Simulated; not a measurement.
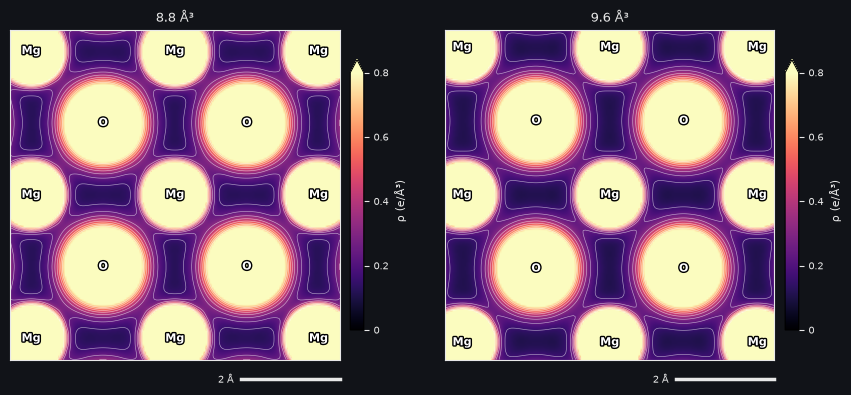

MgO. The valence charge density (pseudo) of cells scaled evenly to different volumes (given per atom above each panel), on the (101) plane of each (indices in the axes of the cell below), at one length scale and on one colour scale.

A structure from a database of computed crystals, not necessarily the ambient phase.

These are results of Kohn-Sham DFT of a periodic cell, PBE, built-in PAW, not measurements.

In a PAW calculation such maps are meaningful between the atoms, not at the nuclei.

The largest cell:

```cif
data_structure
_symmetry_space_group_name_H-M 'P 1'
_symmetry_Int_Tables_number 1
_cell_length_a 3.0046
_cell_length_b 3.0046
_cell_length_c 3.0046
_cell_angle_alpha 60.000
_cell_angle_beta 60.000
_cell_angle_gamma 60.000
_cell_volume 19.18
loop_
_atom_site_label
_atom_site_type_symbol
_atom_site_fract_x
_atom_site_fract_y
_atom_site_fract_z
_atom_site_occupancy
Mg1 Mg 0.00000 0.00000 0.00000 1
O1 O 0.50000 0.50000 0.50000 1
```

| volume (Å³/atom) | Mg–O contact in the plane (Å) | ρ at its midpoint (e/Å³) | pressure (GPa) | gap on the mesh (eV) | 
| --- | --- | --- | --- | --- |
| 8.85 | 2.069 | 0.362 | 14.7 | 5.28 | 
| 9.22 | 2.097 | ? | ? | ? | 
| 9.59 | 2.125 | 0.323 | 0.5 | 4.49 | 

Estimate the missing row, and compare with the calculation.

Over the known rows ln ρ falls by 2.04 per Å of Mg–O distance (the line through the two), which gives 0.342 e/Å³ at 2.097 Å; the calculation gives 0.342 e/Å³. For the pressure, a straight line in volume between the neighbouring rows gives 7.6 GPa; the calculation gives 6.9, lower because pressure rises ever faster on compression. For the gap on the mesh, a straight line in volume between the neighbouring rows gives 4.88 eV; the calculation gives 4.87.

Timing: 3 timed runs behind this (PBE single point; inputs of 2 atoms) needed 1.7 to 2.7 s of wall time each, on one thread of Intel Xeon at 2.3 GHz. Launch command: `dft run input.yaml --threads 1 --pin off --max-ram 3584MiB --backend cpu --events-out ev --progress --plain --runs-dir out`. The hosts were shared with other jobs. The program was a development build.
